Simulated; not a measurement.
# SrBi3: properties at the relaxed cell

The task, for SrBi3: relax it again with other functionals.

Program: an electronic-structure code. Level of theory: DFT PBE, scalar-relativistic, plane waves, PAW. These are calculated values, not measurements.

1 further run of the same task is left out (set aside as unsound or not needed).

### 1 The starting structure

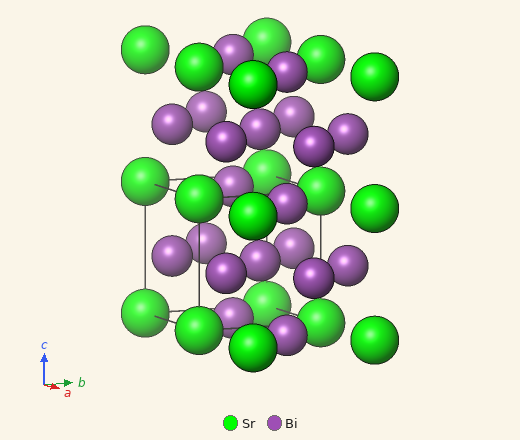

Start, viewed slightly off an axis; strontium green, bismuth purple. 2×1×2 cells are drawn. Atoms on the faces are drawn again on the opposite ones.

As a file:

```cif
data_structure
_symmetry_space_group_name_H-M 'P 1'
_symmetry_Int_Tables_number 1
_cell_length_a 5.0800
_cell_length_b 5.0800
_cell_length_c 5.0800
_cell_angle_alpha 90.000
_cell_angle_beta 90.000
_cell_angle_gamma 90.000
_cell_volume 131.10
loop_
_atom_site_label
_atom_site_type_symbol
_atom_site_fract_x
_atom_site_fract_y
_atom_site_fract_z
_atom_site_occupancy
Sr1 Sr 0.00000 0.00000 0.00000 1
Bi1 Bi 0.50000 0.50000 0.00000 1
Bi2 Bi 0.50000 0.00000 0.50000 1
Bi3 Bi 0.00000 0.50000 0.50000 1
```

It goes back to an entry of the Materials Project, which need not be the stable form.

This cell was relaxed beforehand with the same method: volume 32.77 Å³/atom, gap on the mesh none (metal).

### 2 Relaxing with PBEsol

Contents of input.yaml:

```yaml
crystal:
  lattice:
    - [5.0800428643, 0.0, 0.0]
    - [0.0, 5.0800428643, 0.0]
    - [0.0, 0.0, 5.0800428643]
  atoms:
    - { symbol: Sr, position: [0.0, 0.0, 0.0] }
    - { symbol: Bi, position: [0.5, 0.5, 0.0] }
    - { symbol: Bi, position: [0.5, 0.0, 0.5] }
    - { symbol: Bi, position: [0.0, 0.5, 0.5] }
basis:
  ecutwfc: 420
kpoints:
  mp_grid: { grid: [8, 8, 8] }
hamiltonian:
  xc: pbesol
scf:
  occupations: { method: gaussian, width: 0.1 }
output:
  forces: true
  stress: true
  eigenvalues: true
relax:
  adjacent_minimum: "off"
  f_tol: 0.005
  max_steps: 50
  cell: { stress_tol: 0.05 }
```

The run is started by

```console
$ dft run input.yaml --threads 2 --pin off --max-ram 5120MiB --backend cpu --events-out ev --progress --plain --runs-dir out
```

Output, cut to the lines that bear on the results:

```text
Warning: RAYON_NUM_THREADS=2 ignored (pool sized by the plan → 2); use --threads N
[...]
Pseudopotentials: kind: paw
Pseudopotential: Sr, paw, valence charge 10, recommended cutoff 420 eV (normal), Sr.paw
Pseudopotential: Bi, paw, valence charge 15, recommended cutoff 420 eV (normal), Bi.paw
Functional definition: PBEsol
[...]
Crystal: 4 atoms, lattice volume = 131.100 Å³
Basis set: ecut = 420 eV, 2553 PW (Γ), exchange–correlation on 72×72×72 points (8 copies of the dense FFT grid, shifted against one another)
Bands: 33, of which v1, the nominal top of the filled ones, is band 28 counted from 1 (27 counted from 0)
Symmetry: 48 space group operations
Space group: Pm-3m (ITA 221), of the structure as read, at distance tolerance 5.1e-5 Å
k-points: 35 of 512
[...]
SCF iter   1: F=—  HF=-40220.147761 eV  |F-HF|=—  |Δ(HF+E_count)|=         —  Δρ=1.83e-3  dr2=7.11e-3  ethr=1.77e-3  ⟨swp⟩=8.3  Hψ=5625  notcnv=0
[...]
relax step   1: F+E_penalty+E_count = -40220.14488109 eV  Δ(F+E_penalty+E_count) = +0.000e0 eV  max|allowed force component| = 1.199e-28 eV/Å  Δτ_max = 0.0000 Å  P = -2.339 GPa  Ω = 131.100 Å³  (7 SCF iters, dr2 threshold 1.00e-7 eV, accepted)
[...]
SCF converged after 5 iterations
Free energy (F): -40220.199327 eV
[...]
E sigma→0 (E₀):  -40220.192110 eV
Entropy (-TS):   -0.014436 eV (-3.609 meV/atom)
Fermi energy:    11.062662 eV
[...]
--- Forces (eV/Å), atoms counted from 1 ---
  atom   1  Sr    -0.00000000     0.00000000     0.00000000
  atom   2  Bi    -0.00000000     0.00000000     0.00000000
  atom   3  Bi     0.00000000     0.00000000     0.00000000
  atom   4  Bi    -0.00000000     0.00000000    -0.00000000
[...]
--- Stress (GPa, compression-positive) ---
       -0.040996       0.000000       0.000000
        0.000000      -0.040996       0.000000
        0.000000       0.000000      -0.040996
  P = ⅓ Tr σ = -0.0410 GPa (-0.410 kbar)
--- Band table (eV; the first three rows and the last of 35) ---
[...]
--- Relaxed structure (3 steps of the walk, 3 accepted, 1 SCFs on fresh bases) ---
  F+E_penalty+E_count = -40220.19932741 eV   max|allowed force component| = 2.904e-29 eV/Å   (the final SCF, on the basis selected at the relaxed cell)
  cell:  # Å, volume = 124.1141 Å³
    - [4.9881599564815, -2.5679065925163143e-34, 2.5679065925163143e-34]
    - [-7.7037197775489426e-34, 4.9881599564815, -9.629649721936178e-35]
    - [5.135813185032629e-34, -1.2839532962581572e-34, 4.9881599564815]
  atoms:
    - { symbol: Sr, position: [-8.53012954934469e-35, 3.011214713593316e-36, 2.9618505379646983e-36] }
    - { symbol: Bi, position: [0.5, 0.5, -3.356763943032788e-36] }
    - { symbol: Bi, position: [0.5, -3.504856469938393e-36, 0.5] }
    - { symbol: Bi, position: [1.579653620247068e-35, 0.5, 0.5] }
```

Wall time 36 s (2 threads of Arm Neoverse N1, shared host); peak memory 0.45 GiB.

Step by step:

```
step  E - E(step 1) (eV/cell)  largest force component (eV/Å)  pressure (GPa)  volume (Å³)
   1                   0.0000                          0.0000           -2.34       131.10
   2                  -0.0541                          0.0000            0.44       122.89
   3                  -0.0554                          0.0000           -0.04       124.11
   4                  -0.0544                          0.0000           -0.04       124.11
```

Step 1 is the start. Step 4 repeats the geometry before it on a plane-wave basis chosen anew for that cell, so its energy need not be comparable with the rows above.

|  | before | after | change |
| --- | --- | --- | --- |
| a (Å) | 5.080 | 4.988 | -1.8 % |
| b (Å) | 5.080 | 4.988 | -1.8 % |
| c (Å) | 5.080 | 4.988 | -1.8 % |
| volume (Å³/atom) | 32.77 | 31.03 | -5.3 % |
| shortest distance (Å) | 3.592 | 3.527 | -1.8 % |
| space group (0.01 Å) | Pm-3m | Pm-3m | same |

The run keeps the 48 symmetry operations of the start, so it could not have lowered the symmetry.

### 3 Relaxing with PBE+D3(BJ)

Changes to input.yaml since step 2:

```diff
@@ -15,3 +15,4 @@
 hamiltonian:
-  xc: pbesol
+  xc: pbe
+  dispersion: d3bj
 scf:
@@ -22,2 +23,6 @@
   eigenvalues: true
+  write_density: true
+  write_potential: true
+  elf: true
+  volumetric_format: npy
 relax:
```

The run is started by

```console
$ dft run input.yaml --threads 2 --pin off --max-ram 5120MiB --backend cpu --events-out ev --progress --plain --runs-dir out
```

Output:

```text
Warning: RAYON_NUM_THREADS=2 ignored (pool sized by the plan → 2); use --threads N
Engine: dft, aarch64-unknown-linux-gnu
[... 3 set-up lines as earlier in the session ...]
Functional definition: PBE
  parameter kappa = 0.804
  parameter beta = 0.06672455060314922
  exchange = pbe_x(kappa = kappa, mu = beta*pi^2/3)
  correlation = pbe_c(beta = beta)
Crystal: 4 atoms, lattice volume = 131.100 Å³
Basis set: ecut = 420 eV, 2553 PW (Γ), exchange–correlation on 72×72×72 points (8 copies of the dense FFT grid, shifted against one another)
Bands: 33, of which v1, the nominal top of the filled ones, is band 28 counted from 1 (27 counted from 0)
[... 2 set-up lines as earlier in the session ...]
k-points: 35 of 512
Non-local potential: Sr, projectors of the file, l = 0: 3, l = 1: 2, l = 2: 2
Non-local potential: Bi, projectors of the file, l = 0: 2, l = 1: 2, l = 2: 2, l = 3: 2
PAW form: soft (Blöchl's): semilocal exchange-correlation on the pseudo side does not see the compensation charge
PAW one-centre angular grid: Sr, 110 points (default); XC on 64 Gauss nodes
PAW one-centre angular grid: Bi, 590 points (default); XC on 64 Gauss nodes
Initial density: superposition of atomic densities (neutral atoms: chi_scale 0, normalization atom), corrected by the library's trained network
Initial wavefunctions: pseudopotential atomic-orbital guess
Functional: x = pbe(κ = 0.804, μ = 0.2195149727645171), c = pbe(β = 0.06672455060314922)
SCF iter   1: F=—  HF=-40737.402661 eV  |F-HF|=—  |Δ(HF+E_count)|=         —  Δρ=1.55e-3  dr2=5.20e-3  ethr=1.77e-3  ⟨swp⟩=8.7  Hψ=5675  notcnv=0
preconditioner: auto → Kerker (q_TF=auto, 2.361 Å⁻¹)  [metal: Δε(μ)=0.036 eV  Ē_g=18.682 eV  σ=0.100 eV  W_gap=0.20  n_scr=26 (ndim 8)  ℏωp=23.6 eV  f_vac=0.000  D(μ)=3.07/eV (n_scr^D=18)]
SCF iter   2: F=—  HF=-40737.401346 eV  |F-HF|=—  |Δ(HF+E_count)|=   1.32e-3  Δρ=9.03e-4  dr2=1.88e-3  ethr=9.45e-6  ⟨swp⟩=2.1  Hψ=2384  notcnv=0  defer=1
SCF iter   3: F=—  HF=-40737.401241 eV  |F-HF|=—  |Δ(HF+E_count)|=   1.05e-4  Δρ=3.69e-4  dr2=2.94e-4  ethr=3.41e-6  ⟨swp⟩=2.0  Hψ=1448  notcnv=0  defer=1
SCF iter   4: F=—  HF=-40737.401167 eV  |F-HF|=—  |Δ(HF+E_count)|=   7.40e-5  Δρ=1.65e-4  dr2=3.32e-5  ethr=5.35e-7  ⟨swp⟩=3.0  Hψ=2057  notcnv=0  defer=1
SCF iter   5: F=—  HF=-40737.401062 eV  |F-HF|=—  |Δ(HF+E_count)|=   1.06e-4  Δρ=3.53e-5  dr2=2.57e-6  ethr=6.04e-8  ⟨swp⟩=2.7  Hψ=2070  notcnv=0  defer=1
SCF iter   6: F=—  HF=-40737.401062 eV  |F-HF|=—  |Δ(HF+E_count)|=   5.90e-7  Δρ=9.19e-6  dr2=2.37e-7  ethr=4.68e-9  ⟨swp⟩=2.0  Hψ=1283  notcnv=0  defer=1
SCF iter   7: F=-40737.401062 eV  HF=-40737.401063 eV  |F-HF|=1.04e-8  |Δ(HF+E_count)|=   5.42e-8  Δρ=3.04e-6  dr2=1.78e-8  ethr=1.82e-10  ⟨swp⟩=13.5  Hψ=8688  notcnv=0
SCF 1 converged in 7 iterations: F = -40737.401062 eV  dr2 = 1.78e-8
relax step   1: F+E_penalty+E_count = -40737.40106249 eV  Δ(F+E_penalty+E_count) = +0.000e0 eV  max|allowed force component| = 9.884e-29 eV/Å  Δτ_max = 0.0000 Å  P = -2.159 GPa  Ω = 131.100 Å³  (7 SCF iters, dr2 threshold 1.00e-7 eV, accepted)
Crystal: 4 atoms, lattice volume = 123.513 Å³
Basis set: ecut = 420 eV, 2469 PW (Γ), exchange–correlation on 72×72×72 points (8 copies of the dense FFT grid, shifted against one another)
Initial density: handed on by an earlier stage of this run
Initial wavefunctions: those handed on with the density
iter 1 solved again at ethr=4.20e-5 eV; its pass at ethr=3.10e-3 eV (dr2=2.31e-2 eV) is discarded
SCF iter   1: F=—  HF=-40737.455943 eV  |F-HF|=—  |Δ(HF+E_count)|=         —  Δρ=2.02e-3  dr2=2.36e-2  ethr=4.20e-5  ⟨swp⟩=1.5  Hψ=6880  notcnv=0
preconditioner: auto → Kerker (q_TF=auto, 2.384 Å⁻¹)  [metal: Δε(μ)=0.004 eV  Ē_g=18.777 eV  σ=0.100 eV  W_gap=0.02  n_scr=26 (ndim 8)  ℏωp=24.3 eV  f_vac=0.000  D(μ)=2.57/eV (n_scr^D=18)]
SCF iter   2: F=—  HF=-40737.451907 eV  |F-HF|=—  |Δ(HF+E_count)|=   4.04e-3  Δρ=1.40e-3  dr2=1.19e-2  ethr=4.20e-5  ⟨swp⟩=1.1  Hψ=1158  notcnv=0
SCF iter   3: F=—  HF=-40737.447866 eV  |F-HF|=—  |Δ(HF+E_count)|=   4.04e-3  Δρ=3.23e-4  dr2=4.15e-4  ethr=2.17e-5  ⟨swp⟩=2.0  Hψ=1396  notcnv=0
SCF iter   4: F=—  HF=-40737.447785 eV  |F-HF|=—  |Δ(HF+E_count)|=   8.17e-5  Δρ=1.11e-4  dr2=1.51e-5  ethr=7.55e-7  ⟨swp⟩=2.1  Hψ=1550  notcnv=0
SCF iter   5: F=—  HF=-40737.447753 eV  |F-HF|=—  |Δ(HF+E_count)|=   3.12e-5  Δρ=1.58e-5  dr2=3.67e-7  ethr=7.27e-10  ⟨swp⟩=11.9  Hψ=10640  notcnv=0
SCF iter   6: F=-40737.447754 eV  HF=-40737.447754 eV  |F-HF|=6.38e-9  |Δ(HF+E_count)|=   1.74e-7  Δρ=4.55e-6  dr2=3.45e-8  ethr=6.68e-10  ⟨swp⟩=7.9  Hψ=8169  notcnv=0
SCF 2 converged in 6 iterations: F = -40737.447754 eV  dr2 = 3.45e-8
relax step   2: F+E_penalty+E_count = -40737.44775351 eV  Δ(F+E_penalty+E_count) = -4.669e-2 eV  max|allowed force component| = 1.482e-29 eV/Å  Δτ_max = 0.0000 Å  P = +0.377 GPa  Ω = 123.513 Å³  energy of the carried Pulay correction = +1.174e-3 eV  (6 SCF iters, dr2 threshold 4.00e-7 eV, accepted)
Crystal: 4 atoms, lattice volume = 124.585 Å³
iter 1 solved again at ethr=8.16e-7 eV; its pass at ethr=3.10e-3 eV (dr2=4.49e-4 eV) is discarded
SCF iter   1: F=—  HF=-40737.448919 eV  |F-HF|=—  |Δ(HF+E_count)|=         —  Δρ=2.97e-4  dr2=5.12e-4  ethr=8.16e-7  ⟨swp⟩=3.0  Hψ=6794  notcnv=0
preconditioner: auto → Kerker (q_TF=auto, 2.381 Å⁻¹)  [metal: Δε(μ)=0.007 eV  Ē_g=18.809 eV  σ=0.100 eV  W_gap=0.04  n_scr=26 (ndim 8)  ℏωp=24.2 eV  f_vac=0.000  D(μ)=2.88/eV (n_scr^D=18)]
SCF iter   2: F=—  HF=-40737.448835 eV  |F-HF|=—  |Δ(HF+E_count)|=   8.42e-5  Δρ=2.04e-4  dr2=2.55e-4  ethr=8.16e-7  ⟨swp⟩=1.2  Hψ=1162  notcnv=0
SCF iter   3: F=—  HF=-40737.448721 eV  |F-HF|=—  |Δ(HF+E_count)|=   1.14e-4  Δρ=4.83e-5  dr2=9.51e-6  ethr=4.64e-7  ⟨swp⟩=2.0  Hψ=1389  notcnv=0
SCF iter   4: F=—  HF=-40737.448718 eV  |F-HF|=—  |Δ(HF+E_count)|=   2.19e-6  Δρ=1.74e-5  dr2=3.76e-7  ethr=1.73e-8  ⟨swp⟩=2.1  Hψ=1485  notcnv=0
SCF iter   5: F=-40737.448718 eV  HF=-40737.448718 eV  |F-HF|=5.32e-9  |Δ(HF+E_count)|=   1.34e-7  Δρ=2.71e-6  dr2=1.09e-8  ethr=6.46e-10  ⟨swp⟩=11.9  Hψ=8720  notcnv=0
SCF 3 converged in 5 iterations: F = -40737.448718 eV  dr2 = 1.09e-8
relax step   3: F+E_penalty+E_count = -40737.44871848 eV  Δ(F+E_penalty+E_count) = -9.650e-4 eV  max|allowed force component| = 2.406e-29 eV/Å  Δτ_max = 0.0000 Å  P = -0.034 GPa  Ω = 124.585 Å³  energy of the carried Pulay correction = +1.004e-3 eV  (5 SCF iters, dr2 threshold 3.55e-7 eV, accepted)
Initial wavefunctions: pseudopotential atomic-orbital guess (no wavefunctions were taken with the density)
iter 1 solved again at ethr=3.43e-7 eV; its pass at ethr=3.10e-3 eV (dr2=1.89e-4 eV) is discarded
SCF iter   1: F=—  HF=-40737.447722 eV  |F-HF|=—  |Δ(HF+E_count)|=         —  Δρ=6.34e-5  dr2=9.77e-7  ethr=3.43e-7  ⟨swp⟩=3.7  Hψ=9267  notcnv=0
preconditioner: auto → Kerker (q_TF=auto, 2.381 Å⁻¹)  [metal: Δε(μ)=0.007 eV  Ē_g=18.803 eV  σ=0.100 eV  W_gap=0.04  n_scr=26 (ndim 8)  ℏωp=24.2 eV  f_vac=0.000  D(μ)=2.85/eV (n_scr^D=18)]
SCF iter   2: F=—  HF=-40737.447673 eV  |F-HF|=—  |Δ(HF+E_count)|=   4.93e-5  Δρ=3.23e-5  dr2=2.31e-7  ethr=1.78e-9  ⟨swp⟩=2.3  Hψ=2119  notcnv=0
SCF iter   3: F=—  HF=-40737.447673 eV  |F-HF|=—  |Δ(HF+E_count)|=   1.85e-7  Δρ=4.39e-6  dr2=6.82e-9  ethr=4.20e-10  ⟨swp⟩=3.0  Hψ=2140  notcnv=0
SCF iter   4: F=—  HF=-40737.447673 eV  |F-HF|=—  |Δ(HF+E_count)|=   3.62e-9  Δρ=4.65e-7  dr2=5.15e-10  ethr=1.24e-11  ⟨swp⟩=2.0  Hψ=1453  notcnv=0
SCF iter   5: F=—  HF=-40737.447673 eV  |F-HF|=—  |Δ(HF+E_count)|=  7.28e-12  Δρ=1.69e-7  dr2=4.75e-11  ethr=1.00e-12  ⟨swp⟩=2.7  Hψ=2148  notcnv=0
SCF iter   6: F=-40737.447673 eV  HF=-40737.447673 eV  |F-HF|=1.46e-11  |Δ(HF+E_count)|=  1.46e-11  Δρ=2.35e-8  dr2=1.80e-12  ethr=1.00e-12  ⟨swp⟩=6.9  Hψ=5780  notcnv=0
SCF 4 converged in 6 iterations: F = -40737.447673 eV  dr2 = 1.80e-12
relax step   4: F+E_penalty+E_count = -40737.44767313 eV  Δ(F+E_penalty+E_count) = +1.045e-3 eV  max|allowed force component| = 2.603e-29 eV/Å  Δτ_max = 0.0000 Å  P = -0.033 GPa  Ω = 124.585 Å³  stress off target by 3.28e-2 GPa  SCF on the basis re-selected at this cell (its energy is not comparable with the rows above)  (6 SCF iters)
basis re-selected at this cell: Δ(F+E_penalty+E_count) = +1.045e-3 eV, ΔP = +0.001 GPa vs the last step (what re-selecting the basis moved, of the pressure what is left beyond the Pulay correction that the steps carried, after the strain that the cell walked since its last selection, with what the two solves' SCF thresholds leave and, on support functions, any second-order correction that the steps lacked; it is no measure of the basis error at this ecutwfc). This SCF's stress stands 3.28e-2 GPa from its target on what of the cell is left free (relax.cell.stress_tol is 5.00e-2 GPa) and its largest allowed force component is 2.60e-29 eV/Å (relax.f_tol is 5.00e-3 eV/Å): within both
SCF converged after 6 iterations
Free energy (F): -40737.447673 eV
Harris-Foulkes:  -40737.447673 eV  (|F-HF|=1.46e-11)
Internal energy: -40737.433441 eV  (E = F + TS)
E sigma→0 (E₀):  -40737.440557 eV
Entropy (-TS):   -0.014232 eV (-3.558 meV/atom)
Fermi energy:    11.176788 eV
--- Per-component energies (eV) ---
  E_band       = -331.094246
  E_kinetic    = 1155.255995
  E_local      = -4926.012496  (includes V_loc(G=0)·N_el)
  E_nonlocal   = 1879.142324
  E_hartree    = 1527.877320
  E_xc         = -628.785143
  E_vxc        = -597.121030  (∫ρ·V_xc dr)
  E_paw        = -34683.789177  (= ΣΔE_a)
  E_vpaw       = -898.112363  (= ΣTr[D̂ρ^β])
  E_aug_tail   = -0.001298  (compensation charges beyond the density's cutoff)
  E_ewald      = -5059.276784
  E_disp       = -1.844183  (pairwise vdW)
  E_smearing   = -0.014232  (= −TS)
  E_closure    = 0.000000  (closes the sum)
  Σ components = -40737.447673   (vs F -40737.447673, Δ=0.00e0)
--- Forces (eV/Å), atoms counted from 1 ---
  atom   1  Sr    -0.00000000    -0.00000000    -0.00000000
  atom   2  Bi    -0.00000000    -0.00000000    -0.00000000
  atom   3  Bi     0.00000000    -0.00000000     0.00000000
  atom   4  Bi    -0.00000000    -0.00000000     0.00000000
  max |Σ_I F_I| component: 5.96e-29 eV/Å
--- Stress (GPa, compression-positive) ---
       -0.032779       0.000000       0.000000
        0.000000      -0.032779       0.000000
        0.000000       0.000000      -0.032779
  P = ⅓ Tr σ = -0.0328 GPa (-0.328 kbar)
--- Band table (eV; the first three rows and the last of 35) ---
  k-point 0: bands = ["-24.3751", "-11.6248", "-11.6232", "-11.6232", "-11.6232", "-11.5078", "-11.5078", "-11.4969", "-11.4969", "-11.4755", "-11.4755", "-11.4755", "-11.4142", "-11.4142", "-11.4142", "-11.3837", "-6.4456", "-6.4456", "-6.4456", "-1.5249", "1.7542", "1.7542", "7.7533", "7.7533", "7.7533", "11.6637", "11.6637", "11.6637", "12.7418", "13.3183", "13.3183", "13.9738", "13.9738"]
  k-point 1: bands = ["-24.3750", "-11.6225", "-11.6208", "-11.6157", "-11.6157", "-11.5104", "-11.5063", "-11.4977", "-11.4942", "-11.4763", "-11.4762", "-11.4762", "-11.4223", "-11.4223", "-11.4142", "-11.3874", "-6.4543", "-6.4433", "-6.4433", "-1.4369", "1.5768", "1.7707", "7.8141", "7.8141", "7.9125", "11.0478", "11.3671", "11.3671", "12.9374", "13.2425", "13.8720", "13.8977", "13.8977"]
  k-point 2: bands = ["-24.3747", "-11.6205", "-11.6098", "-11.5943", "-11.5943", "-11.5196", "-11.5044", "-11.4981", "-11.4846", "-11.4782", "-11.4782", "-11.4782", "-11.4446", "-11.4446", "-11.4142", "-11.3978", "-6.4749", "-6.4378", "-6.4378", "-1.1845", "1.1254", "1.8115", "7.9780", "7.9780", "8.3408", "10.2335", "10.8318", "10.8318", "12.2104", "13.4989", "13.4989", "13.9216", "14.0216"]
  k-point 34: bands = ["-24.3732", "-11.5824", "-11.5824", "-11.5824", "-11.5463", "-11.5463", "-11.5463", "-11.5275", "-11.5037", "-11.5037", "-11.5037", "-11.4576", "-11.4576", "-11.4030", "-11.4030", "-11.4030", "-6.4722", "-6.4722", "-6.4722", "0.6250", "0.6250", "0.6250", "6.0645", "7.4805", "7.4805", "7.4805", "12.6834", "14.7065", "14.7065", "14.7065", "14.7579", "14.7579", "15.2348"]
--- Relaxed structure (3 steps of the walk, 3 accepted, 1 SCFs on fresh bases) ---
  F+E_penalty+E_count = -40737.44767313 eV   max|allowed force component| = 2.603e-29 eV/Å   (the final SCF, on the basis selected at the relaxed cell)
  cell:  # Å, volume = 124.5848 Å³
    - [4.9944582428721755, -1.79753461476142e-33, -3.8518598887744713e-34]
    - [-1.1555579666323415e-33, 4.9944582428721755, 0.0]
    - [-2.5679065925163143e-34, 0.0, 4.9944582428721755]
  atoms:
    - { symbol: Sr, position: [-8.372164187341387e-35, -8.391909857575685e-37, 3.652948996839602e-36] }
    - { symbol: Bi, position: [0.5, 0.5, -1.875838674050437e-36] }
    - { symbol: Bi, position: [0.5, -2.4682087812958775e-37, 0.5] }
    - { symbol: Bi, position: [1.7376189822910835e-35, 0.5, 0.5] }
```

Wall time 41 s (2 threads of Arm Neoverse N1, shared host); peak memory 0.46 GiB.

Step by step:

```csv
step,energy from step 1 (eV/cell),largest force component (eV/Å),pressure (GPa),volume (Å³)
1,0.0000,0.0000,-2.16,131.10
2,-0.0467,0.0000,0.38,123.51
3,-0.0477,0.0000,-0.03,124.58
4,-0.0466,0.0000,-0.03,124.58
```

Step 1 is the start. Step 4 repeats the geometry before it on a plane-wave basis chosen anew for that cell, so its energy need not be comparable with the rows above.

|  | before | after | change |
| --- | --- | --- | --- |
| a (Å) | 5.080 | 4.994 | -1.7 % |
| b (Å) | 5.080 | 4.994 | -1.7 % |
| c (Å) | 5.080 | 4.994 | -1.7 % |
| volume (Å³/atom) | 32.77 | 31.15 | -5.0 % |
| shortest distance (Å) | 3.592 | 3.532 | -1.7 % |
| space group (0.01 Å) | Pm-3m | Pm-3m | same |

The run keeps the 48 symmetry operations of the start, so it could not have lowered the symmetry.

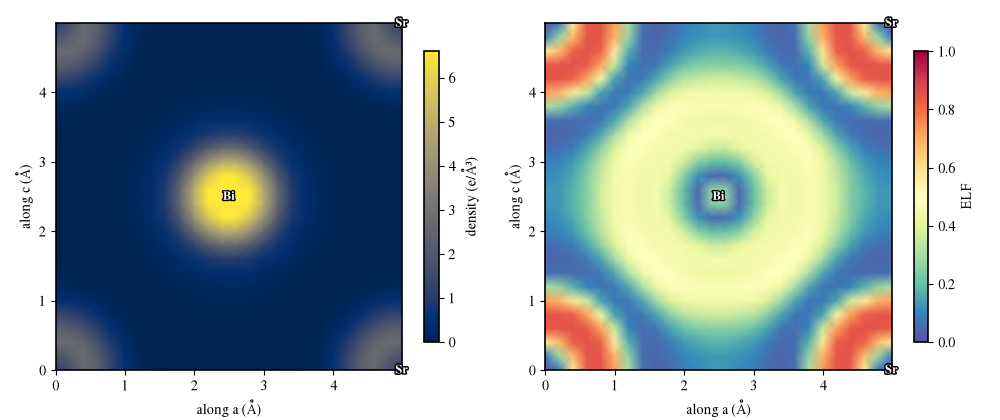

Density (left) and ELF (right) in a lattice plane of the grid's cell (edges 4.99 and 4.99 Å, at 1.000 of the third edge), which holds Sr and Bi. Only atoms in the plane are labelled; the density scale stops at 6.60 e/Å³. Both are smooth fields of the valence electrons: close to the nuclei they are not physical.

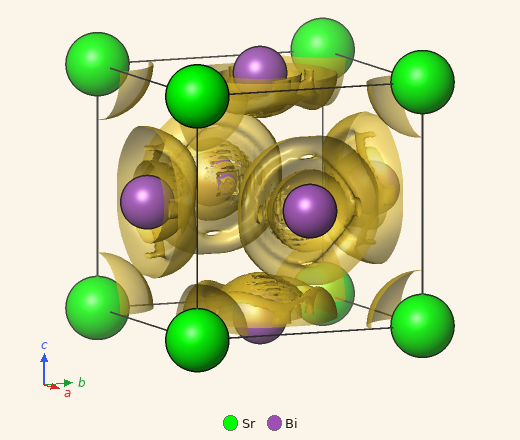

Surface of ELF = 0.44, drawn in one cell.

Maxima of ELF outside the ion cores: 0.50 beside Bi, off the lines to its neighbours, 1.4 Å from Bi.

[end of part 1 of 2]
